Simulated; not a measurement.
Scan of the smearing width.
- system: SnAu (P6_3/mmc, 4 atoms in the cell)
- method: DFT r2SCAN, scalar-relativistic, plane waves, PAW; cutoff 500 eV, 12×12×8 k-mesh, Methfessel–Paxton smearing
ΔE is the free energy less its value at the smallest setting, 0.02 eV.
Dashed lines or grey bands mark the tolerance: 0.1 GPa.
Values: 0.5 eV, 0.3 eV, 0.1 eV and 0.02 eV.

How do the results converge (to 1 meV/atom and 0.1 GPa)?

The free energy is within 1 meV/atom of the smallest setting's value at every setting shown, 0.5 eV included. The largest deviation is 0.3 meV/atom. The pressure is within 0.1 GPa of the smallest setting's value at every setting shown, 0.5 eV included. The largest deviation is 0.05 GPa.

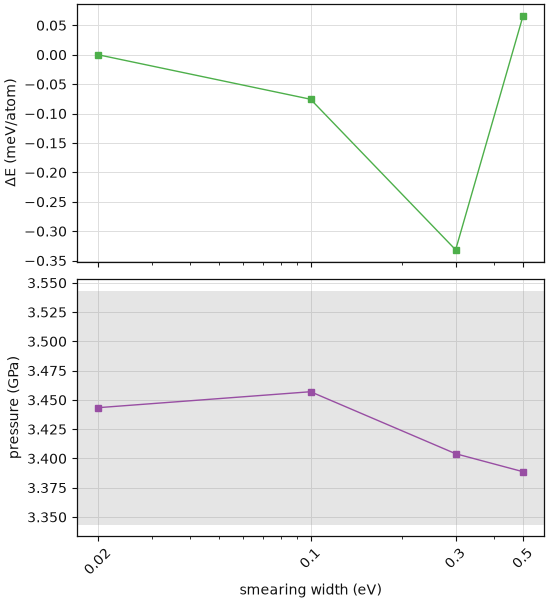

Time and hardware: 4 timed runs behind this (r2SCAN single point; inputs of 4 atoms) took 43 to 45 s of wall time each, on one thread of Arm Neoverse V1. The hosts were shared with other jobs. The program was a development build.
